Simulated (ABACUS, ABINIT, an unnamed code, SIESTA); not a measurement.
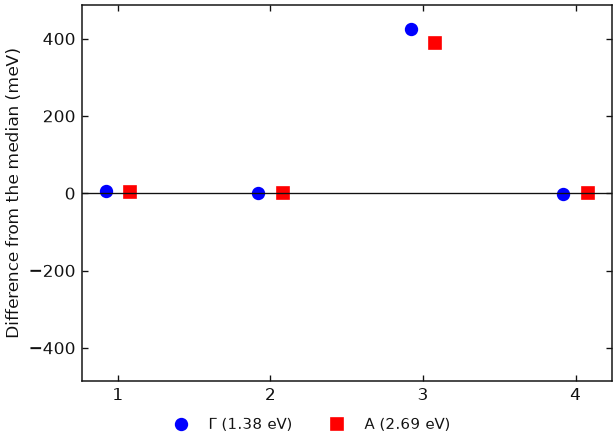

Lowest conduction level at each named k point, counted from the valence-band top at Γ, for wurtzite AgI, space group P6_3mc, 4 atoms in the cell; a = 4.590 Å, c = 7.520 Å (hexagonal axes). Four programs ran PBE (no spin polarisation, no spin-orbit coupling) on the same cell and 7×7×4 k mesh. The plot shows each result less the median of the plane-wave and all-electron runs, which the legend gives.

Q: The programs are ABACUS, ABINIT, unnamed-code LAPW and SIESTA. Which number lies farthest out, and which program is it likely to be?

A: Number 3, off by +424 meV at Γ; it is SIESTA (local basis). The numbers: 1 ABINIT; 2 unnamed-code LAPW; 3 SIESTA; 4 ABACUS.

The plane-wave and all-electron programs (unnamed-code LAPW, ABACUS and ABINIT) agree within 9 meV at these points; their potentials differ as well, also in the shells treated as valence. SIESTA departs by up to +424 meV (at Γ).

| program | kind | valence electrons | Γ (eV) | A (eV) |
| --- | --- | --- | --- | --- |
| ABINIT | plane waves | 36 | 1.383 | 2.695 |
| unnamed-code LAPW | all-electron | – | 1.376 | 2.691 |
| SIESTA | local basis | 52 | 1.800 | 3.081 |
| ABACUS | plane waves | 52 | 1.375 | 2.691 |

Settings. JTH PAW PBE v2.0, 463 eV cutoff, Fermi-Dirac smearing of 0.05 eV (ABINIT 10.8.3 (patched build)). all-electron LAPW, Fermi-Dirac smearing of 0.05 eV (unnamed code). PseudoDojo 0.4 standard (PBE files), DZP (energy shift 0.002 Ry) basis, Fermi-Dirac smearing of 0.05 eV (SIESTA). PseudoDojo NC SR 0.4.1 PBE standard, 1116 eV cutoff, Fermi-Dirac smearing of 0.05 eV (ABACUS).

Spin-orbit coupling is left out, which matters for I. LDA, GGA and most meta-GGA functionals understate gaps. SIESTA: the basis of atomic orbitals isn't converged, which shifts gaps and empty levels.

Wall time with 4 atoms in the input: PBE band structure in the unnamed code, 48 s on 2 threads. The hosts were shared with other jobs. The unnamed code was a development build.
